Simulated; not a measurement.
```xyz
3
Lattice="3.1841 0.0000 0.0000 -1.5921 2.7575 0.0000 0.0000 0.0000 17.3346" Properties=species:S:1:pos:R:3 pbc="T T T"
Mo    0.0000    0.0000    0.0000
S     0.0000    1.8384   15.7833
S     0.0000    1.8384    1.5513
```

Space group P-6m2; a structure from a database of computed crystals, not necessarily the ambient phase.

Method: Kohn-Sham DFT of a periodic cell, PBEsol, built-in PAW.

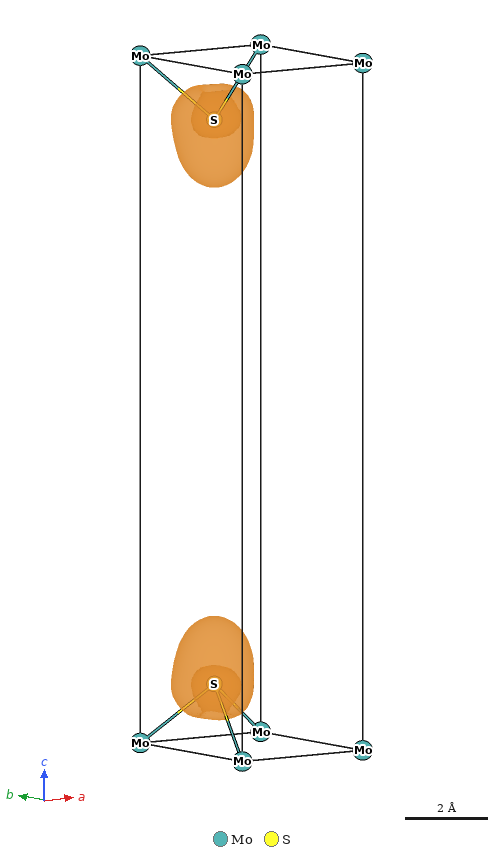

MoS₂. Isosurface of the ELF at 0.75 (orange), seen at an oblique angle. Only the valence region is drawn (cores and ρ < 0.01 e/Å³ removed). Sticks mark near contacts.

Core electrons are frozen (PAW), and the valence fields are smoothed inside the atomic spheres.

Question: What do the ELF domains correspond to?

Answer: At this value the surface marks out two regions wrapped around S (the valence shell of each), counted in one cell of 3 atoms. Any copies at cell faces, edges or corners count once. Along the contacts the grid gives the following. Mo–S (2.41 Å): the ELF peaks at about 0.85 in the valence shell of S, 0.8 Å from its nucleus, and is about 0.45 at the midpoint.

Time and hardware: the PBEsol band structure behind this (3 atoms in its input) took 20 s of wall time on 2 threads of Intel Xeon at 2.5 GHz (Skylake/Cascade Lake), with a peak memory of 0.53 GiB. The host was shared with other jobs. The program was a development build.
